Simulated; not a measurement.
# AgBr: optics runs under varied settings

Which of these optics inputs for AgBr end well? Each is run as it stands.

The COD entry's cell or inner coordinates are ideal or old and differ from later refinements, so a difference from it is no clean test against experiment.

Computed with an electronic-structure code (plane waves, PAW; the settings change from run to run, as each input shows, unless a step's input says otherwise).

**What is known from experiment.**

The firmest quantities here are the spin-orbit separations in X-ray photoemission from powders, since a rigid shift of the energy scale leaves them unchanged. The Br 3d separation is about 1.1 eV in a hydrothermal powder with metallic silver at its surface [4] and about 1.2 eV in solvothermal microcrystals made from LiBr with PVP [3]. The latter also give an Ag 3d separation of 6.0 eV [3].

The absolute Br 3d₅/₂ and 3d₃/₂ binding energies differ more: 67.9 and 69.0 eV for the hydrothermal powder [4], against 66.8 and 68.0 eV for the microcrystals, referred to C 1s at 284.6 eV [3]. Charge referencing may account for much of the offset. On the same scale, the microcrystals give Ag 3d₅/₂ at 367.5 eV and 3d₃/₂ at 373.5 eV, assigned to Ag⁺ in AgBr or Ag₂O [3]. The spin-orbit labels printed in [3] are interchanged and are corrected here.

For the optical gap, an absorption edge near 470 nm in precipitated particles converts to 2.64 eV [2], close to the usual indirect gap of about 2.6 eV. Lattice vibrations lower this gap relative to a static-lattice calculation.

Two gap values are more doubtful. Diffuse reflectance of microcrystals made from KBr gives about 2.40 eV [3], which is low for AgBr. A Tauc plot of (Ahν)² for a precipitated powder gives 2.60 eV [1], but that form presumes direct transitions, which in AgBr begin far higher.

Sources

[1] "Hydrothermal and Co-Precipitation Combined with Photo-Reduced Preparation of Ag/AgBr/MgBi2O6 Composites for Visible Light Degradation Toward Organics" (2024, doi:10.3390/nano14231865)
[2] "Magnetically Separable Fe3O4/AgBr Hybrid Materials: Highly Efficient Photocatalytic Activity and Good Stability" (2015, doi:10.1186/s11671-015-0952-x)
[3] "Shape tailoring of AgBr microstructures: effect of the cations of different bromide sources and applied surfactants" (2021, doi:10.1039/d0ra09144h)
[4] "Photocatalytic degradation of 2,4-dichlorophenol using nanomaterials silver halide catalysts" (2024, doi:10.1007/s11356-024-31921-1)

The runs below aren't set against these values.

## (1) The system as given

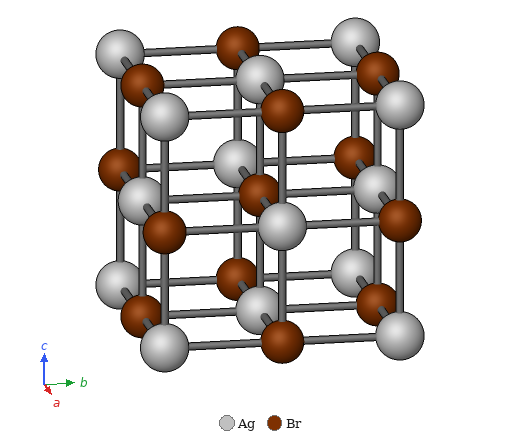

The starting structure, seen slightly off an axis (silver light grey, bromine brown). Atoms on the faces are drawn again on the opposite ones. The cell drawn here is the conventional one.

As a file:

```
CELL_PARAMETERS angstrom
0.00000 2.89276 2.89276
2.89276 0.00000 2.89276
2.89276 2.89276 0.00000
ATOMIC_POSITIONS crystal
Ag 0.00000 0.00000 0.00000
Br 0.50000 0.50000 0.50000
```

Cell and atoms come from an earlier r2SCAN relaxation.

For scale, an earlier run with the standard settings (PBE, 6×6×6, gaussian width 0.1 eV, scissors 0 eV) gave ε∞ 6.31; tallest peak of ε₂: 12.9 at 4.40 eV.

## (2) Try 1

File input.yaml:

```yaml
crystal:
  lattice:
    - [0.0, 2.8927622861, 2.8927622861]
    - [2.8927622861, 0.0, 2.8927622861]
    - [2.8927622861, 2.8927622861, 0.0]
  atoms:
    - { symbol: Ag, position: [0.0, 0.0, 0.0] }
    - { symbol: Br, position: [0.5, 0.5, 0.5] }
kpoints:
  mp_grid: { grid: [1, 1, 1] }
hamiltonian:
  xc: lda
scf:
  occupations: { method: fixed }
output:
  optics:
    e_range: [0, 10]
    de: 0.05
    sigma: 0.03
    scissors: 0
    scheme: gaussian
    bands: { spectra_wanted_up_to: 10 }
  write_density: true
  write_potential: true
  elf: true
  volumetric_format: npy
```

Launch:

```bash
$ dft run input.yaml --threads 4 --pin off --max-ram 3686MiB --backend cpu --events-out ev --progress --plain --runs-dir out
```

Log:

```text
Warning: RAYON_NUM_THREADS=4 ignored (pool sized by the plan → 4); use --threads N
Engine: dft, aarch64-unknown-linux-gnu
Pseudopotentials: kind: paw
Pseudopotential: Ag, paw, valence charge 19, recommended cutoff 420 eV (normal), Ag.paw
Pseudopotential: Br, paw, valence charge 7, recommended cutoff 420 eV (normal), Br.paw
Functional definition: SPW92
  exchange = slater_x
  correlation = pw_c
Crystal: 2 atoms, lattice volume = 48.414 Å³
Basis set: ecut = 420 eV, 941 PW (Γ)
Bands: 17, of which v1, the nominal top of the filled ones, is band 13 counted from 1 (12 counted from 0)
Symmetry: 48 space group operations
Space group: Fm-3m (ITA 225), of the structure as read, at distance tolerance 3.6e-5 Å
k-points: 1
Non-local potential: Ag, projectors of the file, l = 0: 3, l = 1: 2, l = 2: 2, l = 3: 1
Non-local potential: Br, projectors of the file, l = 0: 2, l = 1: 2, l = 2: 2
PAW form: soft (Blöchl's): semilocal exchange-correlation on the pseudo side does not see the compensation charge
PAW frozen core: Ag, regenerated for the run's functional, and the local potential with it (the file was generated under x = pbe(κ = 0.804, μ = 0.2195149727645171), c = pbe(β = 0.06672455060314922))
PAW frozen core: Br, regenerated for the run's functional, and the local potential with it (the file was generated under x = pbe(κ = 0.804, μ = 0.2195149727645171), c = pbe(β = 0.06672455060314922))
PAW one-centre angular grid: Ag, 590 points (default); XC on 64 Gauss nodes
PAW one-centre angular grid: Br, 110 points (default); XC on 64 Gauss nodes
Initial density: superposition of atomic densities (neutral atoms: chi_scale 0, normalization atom), corrected by the library's trained network
Initial wavefunctions: pseudopotential atomic-orbital guess
Functional: x = slater, c = lda
SCF iter   1: F=—  HF=-10148.983146 eV  |F-HF|=—  |Δ(HF+E_count)|=         —  Δρ=5.83e-2  dr2=3.07e0  ethr=1.77e-3  ⟨swp⟩=5.0  Hψ=64  notcnv=0
preconditioner: auto → none  [insulator: Δε(μ)=2.207 eV  Ē_g=11.216 eV  n_scr=14 (ndim 8)  ℏωp=22.6 eV  f_vac=0.025  ε∞_Penn≈5.1]
SCF iter   2: F=—  HF=-10148.122611 eV  |F-HF|=—  |Δ(HF+E_count)|=   8.61e-1  Δρ=4.07e-2  dr2=6.84e-1  ethr=1.77e-3  ⟨swp⟩=3.0  Hψ=46  notcnv=0
SCF iter   3: F=—  HF=-10147.924900 eV  |F-HF|=—  |Δ(HF+E_count)|=   1.98e-1  Δρ=7.97e-3  dr2=3.35e-2  ethr=1.77e-3  ⟨swp⟩=2.0  Hψ=37  notcnv=0
SCF iter   4: F=—  HF=-10147.922273 eV  |F-HF|=—  |Δ(HF+E_count)|=   2.63e-3  Δρ=2.97e-3  dr2=3.71e-3  ethr=1.29e-4  ⟨swp⟩=2.0  Hψ=29  notcnv=0
SCF iter   5: F=—  HF=-10147.922794 eV  |F-HF|=—  |Δ(HF+E_count)|=   5.20e-4  Δρ=2.05e-4  dr2=1.65e-5  ethr=1.43e-5  ⟨swp⟩=3.0  Hψ=22  notcnv=0
SCF iter   6: F=—  HF=-10147.922802 eV  |F-HF|=—  |Δ(HF+E_count)|=   7.60e-6  Δρ=4.53e-5  dr2=6.53e-7  ethr=6.35e-8  ⟨swp⟩=2.0  Hψ=26  notcnv=0
SCF iter   7: F=—  HF=-10147.922813 eV  |F-HF|=—  |Δ(HF+E_count)|=   1.19e-5  Δρ=1.43e-5  dr2=2.46e-8  ethr=2.51e-9  ⟨swp⟩=2.0  Hψ=20  notcnv=0
SCF iter   8: F=—  HF=-10147.922813 eV  |F-HF|=—  |Δ(HF+E_count)|=   4.44e-9  Δρ=2.38e-6  dr2=2.06e-9  ethr=9.47e-11  ⟨swp⟩=2.0  Hψ=30  notcnv=0
SCF iter   9: F=—  HF=-10147.922813 eV  |F-HF|=—  |Δ(HF+E_count)|=  8.15e-10  Δρ=4.28e-7  dr2=5.69e-11  ethr=7.91e-12  ⟨swp⟩=3.0  Hψ=33  notcnv=0
SCF iter  10: F=-10147.922813 eV  HF=-10147.922813 eV  |F-HF|=0.00e0  |Δ(HF+E_count)|=  2.91e-11  Δρ=3.39e-8  dr2=5.51e-13  ethr=1.00e-12  ⟨swp⟩=4.0  Hψ=61  notcnv=0
SCF 1 converged in 10 iterations: F = -10147.922813 eV  dr2 = 5.51e-13
NSCF: frozen V_eff on 1 k-points
Optics k sum: 0 of 1 k-points
[...]
NSCF: frozen V_eff on 1 k-points
Optics k sum: 0 of 1 k-points
[...]
WARN: output.optics: on 201 of the rows wanted, those up to 10.000 eV, the energy-loss function is not bounded in the bands left out, and is left empty along some axis. In full: what the bands over the 19 summed would add to eps1, eps2 and the energy-loss function is held between a lower and an upper bound (3 Lanczos steps). eps1, eps2 and their loss function (loss_summed_bands) are given on every row as the summed bands alone make them. Along an axis, on a row where the two bounds hold the loss function to about 1 % of the greater of itself and 0.5 % of |1/eps|, its cell (loss_completed) is given, with the completed eps1 and eps2 that it is formed of (a cell that is left empty reads nan in the table and null in the record). The two bounds hold it so along every axis on no row up to 10.000 eV; on the 201 rows there, the lowest at 0.000 eV, those cells are left empty along some axis; the steps ended with no row wanted left that a further step could bound, as where the summed bands' own error is too great, or, of a sum inside the cells of its k-points, where these part, or are assumed to part, too far in what the bands left out add (a denser output.optics.nscf_kmesh narrows that). The run works to bound the rows up to 10.000 eV and no higher ones: a peak of the loss function over that energy may be left empty with no warning. To have the run work for it, set output.optics.bands.spectra_wanted_up_to to a higher energy. To bound the rows up to 10.000 eV, whichever of them the table shows (the first pass's bands fell short of that, or broke a premise of the two bounds), the run solved the spectra's band pass at 17 and 19 bands: the last count reaches them. perfect_screening_sum, loss_f_sum_n_eff and, beside carriers, perfect_screening_limit are those of loss_summed_bands: over the bounded function the two sums would run over rows that are not all bounded, and lack what the bands left out lay past the top of the energy grid. Bounded is said of the bands left out alone, which are those that the basis at basis.ecutwfc holds: it says nothing of that cutoff, of the k-point mesh, of what the sum inside its cells errs by (eps2_relative_error), of the factors of all_electron_strengths, nor of how far the SCF is converged
SCF converged after 10 iterations
Free energy (F): -10147.922813 eV
Harris-Foulkes:  -10147.922813 eV  (|F-HF|=0.00e0)
Internal energy: -10147.922813 eV  (E = F + TS)
E sigma→0 (E₀):  -10147.922813 eV
Fermi energy:    7.137651 eV
--- Per-component energies (eV) ---
  E_band       = -387.365472
  E_kinetic    = 671.207949
  E_local      = -3353.254393  (includes V_loc(G=0)·N_el)
  E_nonlocal   = 160.153723
  E_hartree    = 1450.840935
  E_xc         = -446.987519
  E_vxc        = -341.635403  (∫ρ·V_xc dr)
  E_paw        = -5930.768703  (= ΣΔE_a)
  E_vpaw       = -425.519496  (= ΣTr[D̂ρ^β])
  E_aug_tail   = 0.000255  (compensation charges beyond the density's cutoff)
  E_ewald      = -2700.046378
  E_core_change = 0.931319  (= ΣΔE_core)
  E_smearing   = -0.000000  (= −TS)
  E_closure    = 0.000000  (closes the sum)
  Σ components = -10147.922813   (vs F -10147.922813, Δ=0.00e0)
--- Band table (eV) ---
  k-point 0: bands = ["-84.0390", "-47.5789", "-47.5789", "-47.5789", "-5.7781", "3.4733", "3.4733", "3.4733", "3.5190", "3.5190", "7.1377", "7.1377", "7.1377", "8.0466", "17.6466", "17.6466", "17.6466"]
```

Wall time 3.3 s (4 threads of Arm Neoverse V1, shared host); peak memory 0.49 GiB.

optics.tsv begins:

```
# eps_inf(xx yy zz) = 9.483948 9.483948 9.483948
# eps_inf_bands = summed_not_bounded
# eps_inf_summed_bands(xx yy zz) = 9.483948 9.483948 9.483948
# eps_inf_completed(xx yy zz) = withheld withheld withheld
# eps2_relative_error = 0.0438
# eps_inf_relative_error = 0.1518
# f_sum_n_eff(xx yy zz) = 8.663935 8.663935 8.663935 of n_electrons = 26.000000
# n_bands = 19
# n_bands_set_by = photon_energy
# valid_up_to_ev = 10.912378
# least_direct_gap_ev = 9.089708e-1 at k(fractional) = 0.000000 0.000000 0.000000, k_point = 0, channel = 0, bands = 12 13 (counted from 0)
```

The dielectric function from optics.tsv (isotropic), one row in 7 (narrow peaks fall between the rows):

```csv
E (eV),ε₂ xx,ε₁ xx
0.70,0.00,10.07
1.05,1.19,11.23
1.40,1.59,10.57
1.75,2.45,11.08
2.10,2.27,11.47
2.45,3.15,12.44
2.80,6.07,15.02
3.15,10.63,16.08
3.50,15.27,10.46
3.85,18.24,7.22
4.20,17.97,-2.28
4.55,8.82,-4.90
4.90,5.96,-2.12
5.25,5.68,-0.46
5.60,5.53,-1.75
5.95,4.15,-1.19
6.30,3.56,-0.57
6.65,3.78,0.21
7.00,3.99,0.17
7.35,3.76,-0.22
7.70,3.42,0.09
8.05,3.51,0.84
8.40,4.95,1.34
8.75,5.21,-3.11
9.10,3.20,-2.28
9.45,2.38,-1.96
9.80,1.92,-1.07
```

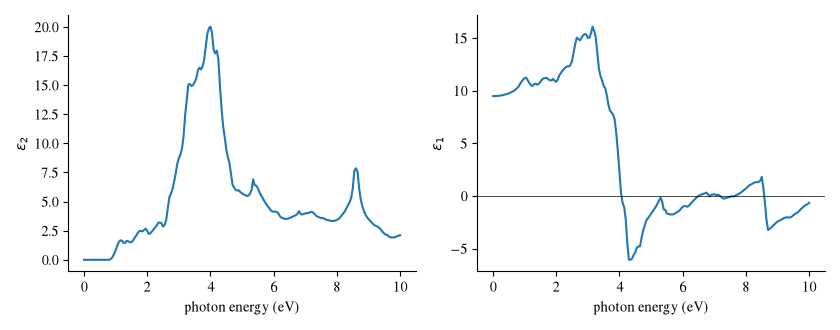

Imaginary (left) and real part (right) of the dielectric function.

Tallest peaks of ε₂: 16.5 at 3.65 eV, 20.0 at 4.00 eV, 18.0 at 4.20 eV.

**Diagnosis.** The run ends without an error, but its result can't be used. The mesh is a single k point. To mend it, use a mesh like that of the sound run.

## (3) Try 2

File input.yaml:

```yaml
crystal:
  lattice:
    - [0.0, 2.8927622861, 2.8927622861]
    - [2.8927622861, 0.0, 2.8927622861]
    - [2.8927622861, 2.8927622861, 0.0]
  atoms:
    - { symbol: Ag, position: [0.0, 0.0, 0.0] }
    - { symbol: Br, position: [0.5, 0.5, 0.5] }
kpoints:
  mp_grid: { grid: [4, 4, 4] }
hamiltonian:
  xc: pbesol
scf:
  occupations: { method: fixed }
output:
  optics:
    e_range: [0.5, 30]
    de: 0.05
    sigma: 0.03
    scissors: 2.5
    scheme: fermi_dirac
    bands: auto
```

Launch:

```bash
$ dft run input.yaml --threads 4 --pin off --max-ram 3686MiB --backend cpu --events-out ev --progress --plain --runs-dir out
```

Log (excerpt; [...] marks lines left out):

```text
Warning: RAYON_NUM_THREADS=4 ignored (pool sized by the plan → 4); use --threads N
[...]
[... 3 set-up lines as earlier in the session ...]
Functional definition: PBEsol
[...]
Crystal: 2 atoms, lattice volume = 48.414 Å³
Basis set: ecut = 420 eV, 941 PW (Γ)
Bands: 17, of which v1, the nominal top of the filled ones, is band 13 counted from 1 (12 counted from 0)
[... 2 set-up lines as earlier in the session ...]
k-points: 8 of 64
[...]
SCF iter   1: F=—  HF=-10259.204380 eV  |F-HF|=—  |Δ(HF+E_count)|=         —  Δρ=5.15e-3  dr2=1.26e-2  ethr=1.77e-3  ⟨swp⟩=5.0  Hψ=556  notcnv=0  defer=12
[...]
SCF iter   8: F=-10259.202051 eV  HF=-10259.202051 eV  |F-HF|=0.00e0  |Δ(HF+E_count)|=  1.46e-11  Δρ=2.64e-8  dr2=2.18e-13  ethr=1.00e-12  ⟨swp⟩=4.2  Hψ=417  notcnv=0
[...]
NSCF: frozen V_eff on 8 k-points
[...]
NSCF: frozen V_eff on 1 k-points
[...]
SCF converged after 8 iterations
Free energy (F): -10259.202051 eV
[...]
E sigma→0 (E₀):  -10259.202051 eV
Fermi energy:    7.702820 eV
[...]
--- Band table (eV; the first three rows and the last of 8) ---
  k-point 0: bands = ["-82.2644", "-45.8173", "-45.8173", "-45.8173", "-7.2541", "4.9712", "4.9712", "4.9718", "4.9718", "4.9718", "5.8433", "5.8433", "5.8433", "8.2054", "17.5222", "17.5222", "17.5222"]
[...]
```

Run time: 6.5 s. Hardware: 4 threads of Arm Neoverse V1, shared host; peak memory 0.52 GiB.

optics.tsv begins:

```
# eps_inf(xx yy zz) = 4.922564 4.922564 4.922564
# eps_inf_bands = all
# eps_inf_summed_bands(xx yy zz) = 4.901306 4.901306 4.901306
# eps_inf_completed(xx yy zz) = 4.922564 4.922564 4.922564
# eps2_relative_error = 0.0050
# eps_inf_relative_error = 0.0038
# f_sum_n_eff(xx yy zz) = 19.843578 19.843578 19.843578 of n_electrons = 26.000000
# n_bands = 59
# n_bands_set_by = photon_energy
# valid_up_to_ev = 48.449904
# least_direct_gap_ev = 2.362083e0 at k(fractional) = 0.000000 0.000000 0.000000, k_point = 0, channel = 0, bands = 12 13 (counted from 0)
```

The dielectric function from optics.tsv (isotropic), one row in 32 (narrow peaks fall between the rows):

```csv
E (eV),ε₂ xx,ε₁ xx
4.65,0.00,7.72
6.25,6.72,11.49
7.85,4.19,1.13
9.45,3.57,2.22
11.05,3.74,0.10
12.65,4.50,-0.86
14.25,2.26,-0.88
15.85,0.96,-0.14
17.45,1.14,0.32
19.05,0.94,0.38
20.65,0.91,0.40
22.25,0.78,0.23
23.85,0.61,0.38
25.45,0.58,0.53
27.05,0.55,0.45
28.65,0.49,0.68
```

Tallest peaks of ε₂: 13.7 at 6.80 eV, 5.5 at 8.25 eV, 5.7 at 10.15 eV.

[end of part 1 of 2]
